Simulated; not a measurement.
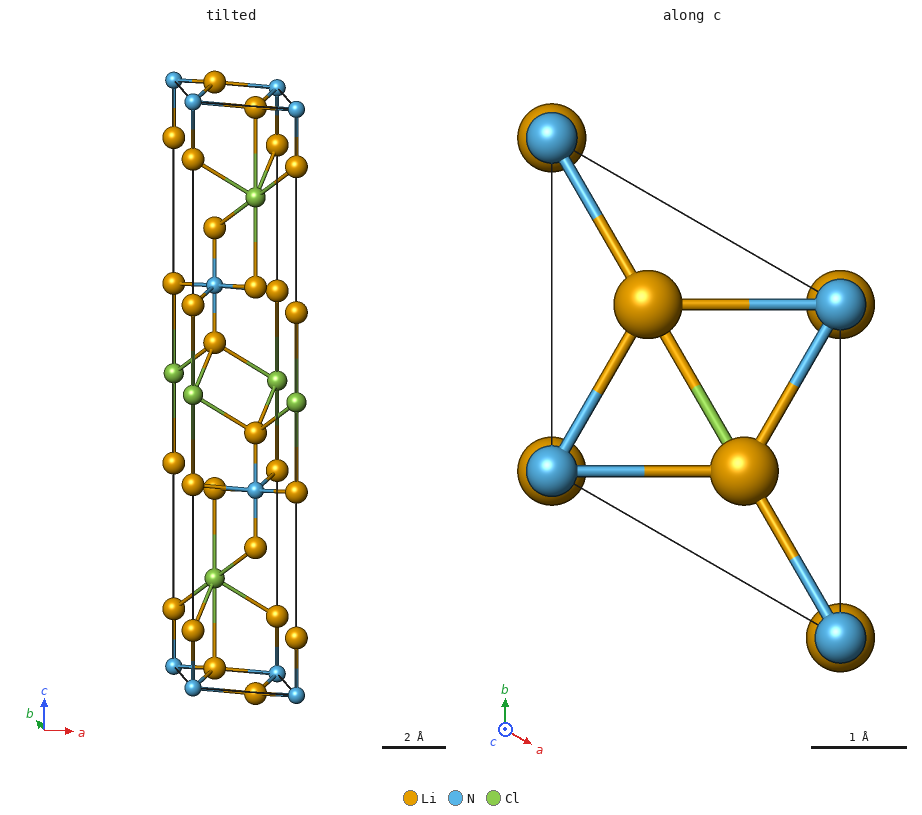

The figure gives a ball-and-stick picture of the atoms, viewed slightly off an axis and along the c axis. The parallelepiped is the conventional unit cell.

Li₄NCl, space group R-3m (No. 166), a = 3.508 Å, b = 3.508 Å, c = 19.078 Å, α = 90.00°, β = 90.00°, γ = 120.00°. Provenance: a structure listed in the Materials Project. The cell was then strained or its atoms displaced on purpose. A calculation with the program used it as input.

This one geometry was computed with an electronic-structure code (DFT, plane waves, PAW) at three levels of theory: HSE06, PBE and r2SCAN. It was relaxed with r2SCAN and then strained.

**How does the band gap change with the level of theory?**

PBE: a gap of 1.70 eV, indirect; r2SCAN: a gap of 2.12 eV, indirect; HSE06: a gap of 2.71 eV, indirect.

**Collect the results in a table.**

| level | cutoff (eV) | k-mesh of the run's cell | gap (eV) | pressure (GPa) |
| --- | --- | --- | --- | --- |
| HSE06 | 420 | 6×6×6 | 2.71 | 4.7 |
| PBE | 420 | 8×8×8 | 1.70 | 6.1 |
| r2SCAN | 500 | 8×8×8 | 2.12 | 5.1 |

Gaps are taken on the k-mesh or band path of each run.

Wall time of the runs with 6 atoms in the input: PBE single point, 3.3 s; r2SCAN single point, 7.7 s; HSE06 single point, 3.6 min. They ran on 4 threads of Arm Neoverse N1. The times give a sense of scale, and aren't a controlled comparison. The hosts were shared, and the program was a development build.
